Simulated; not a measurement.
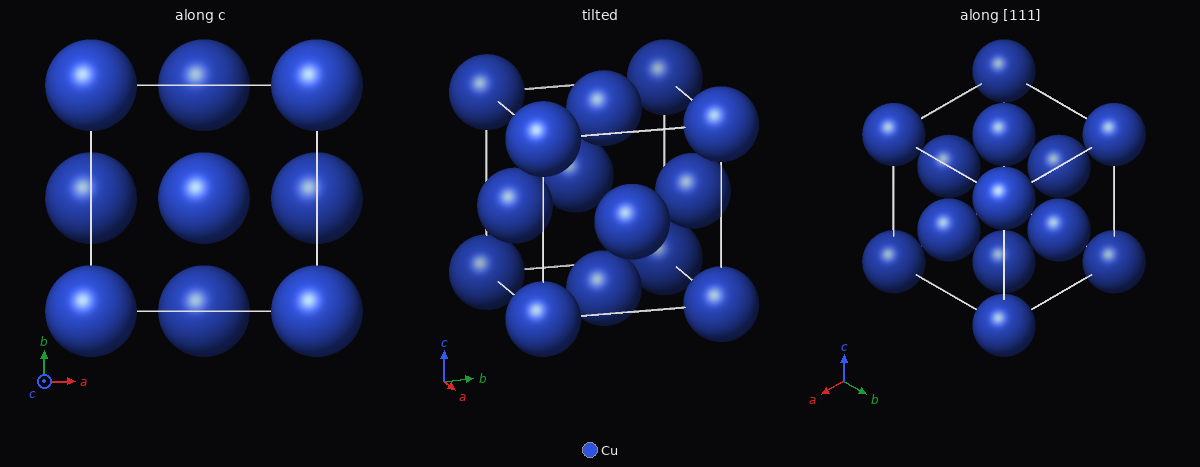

This spheres-only model is shown along the c axis, slightly off an axis and along [111]. The wireframe shows the conventional unit cell.

The cell is given by a = 3.68 Å, b = 3.68 Å, c = 3.68 Å, α = 90.00°, β = 90.00°, γ = 90.00°.

How many atoms belong to the cell?

4 (copper), counting shared atoms by their share.

What lattice type does the structure have?

Face-centred cubic.

What space-group symmetry does the structure have?

Fm-3m (No. 225), with Cu on 4a.

Which known structure type is this?

Face-centred cubic (Cu type).

Provenance: a structure as deposited in the Crystallography Open Database. The cell was then strained or its atoms displaced on purpose. A calculation with the program used it as input.

At this level of theory the cell isn't at rest (stretched, at -12 GPa), so its distances can differ from those at equilibrium, the more so the softer the solid.

The PBEsol single point behind this took 10 s of wall time on one thread (processor not recorded). Command: `dft run input.yaml --threads 1 --pin off --max-ram 1331MiB --backend cpu --events-out ev --progress --plain --runs-dir out`. The program was a development build.
